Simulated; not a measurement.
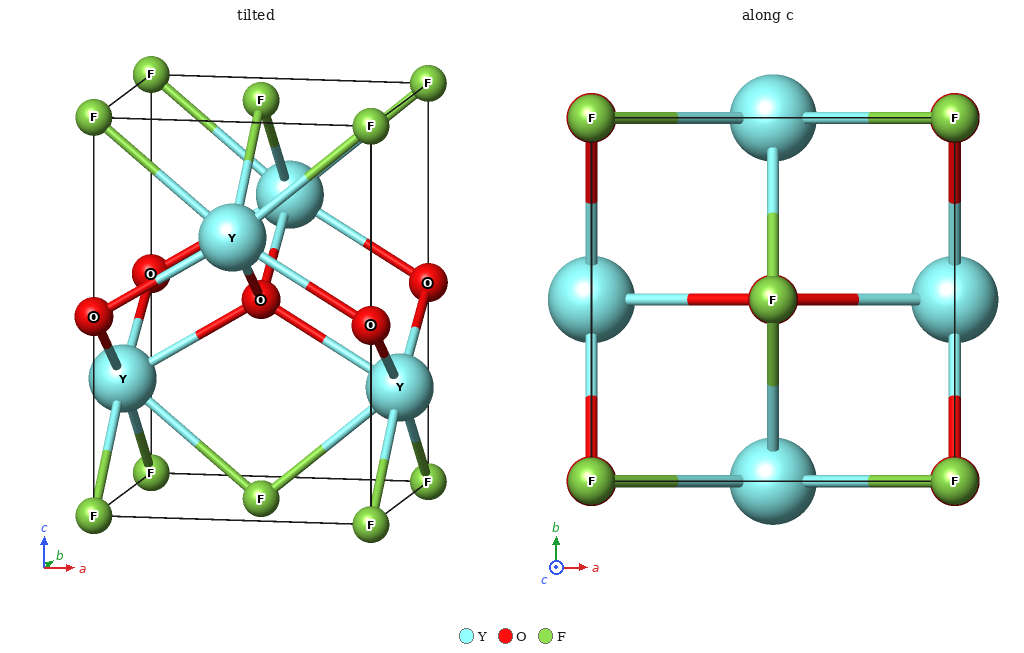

Ball-and-stick drawing of the structure, looking slightly off an axis and along the c axis. One conventional unit cell is framed, with atoms on its boundary repeated. Cell: a = 3.86 Å, b = 3.86 Å, c = 5.50 Å, α = 90.00°, β = 90.00°, γ = 90.00°.

Provenance: a structure listed in the Materials Project. Earlier steps of the study may have refined or changed the cell and positions. The program was used for an electronic-structure calculation on it.

Question: What is this?

Answer: The formula is YOF. Its lattice is primitive tetragonal, its space group P4/nmm (No. 129). In the cell are 2 Y, 2 O, 2 F, which makes 2 formula units. Y is surrounded by four O and four F in a distorted cubic arrangement (about 2.2 Å to O, 2.5 Å to F). The coordination shell of O holds four Y in a distorted tetrahedral arrangement at about 2.2 Å. F is surrounded by four Y in a distorted tetrahedral arrangement at about 2.5 Å. The bonds build a three-dimensional framework.

The numbers come from DFT PBE, scalar-relativistic, plane waves, PAW, using wavefunction cutoff 420 eV, a 6×6×4 k-point grid, Gaussian smearing of 0.02 eV, no spin polarisation.

Question: Is it conducting or gapped at this level?

Answer: An insulator at this level, with a gap of 5.05 eV, indirect.

Question: Give the Bader charge of each element.

Answer: Y +2.23 e; O -1.38 e; F -0.84 e.

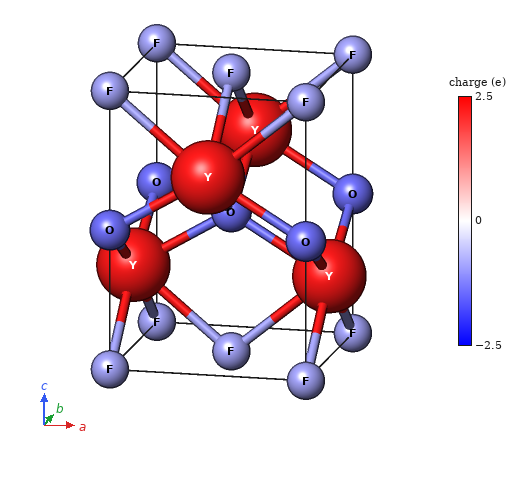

The atoms coloured by those charges. The run's cell of 6 atoms is drawn.

Question: Has the structure come to rest?

Answer: Yes. All forces vanish to within 0.01 eV/Å. The pressure is 0.0 GPa, close to zero.

Timing: a run of the PBE single point behind this (6 atoms in its input) took 30 s on one thread of Intel Xeon 6975P-C (Granite Rapids), with a peak memory of 0.52 GiB. Command: `dft run input.yaml --threads 1 --pin off --max-ram 2560MiB --backend cpu --events-out ev --progress --plain --runs-dir out`. The host was shared, and the program was a development build.
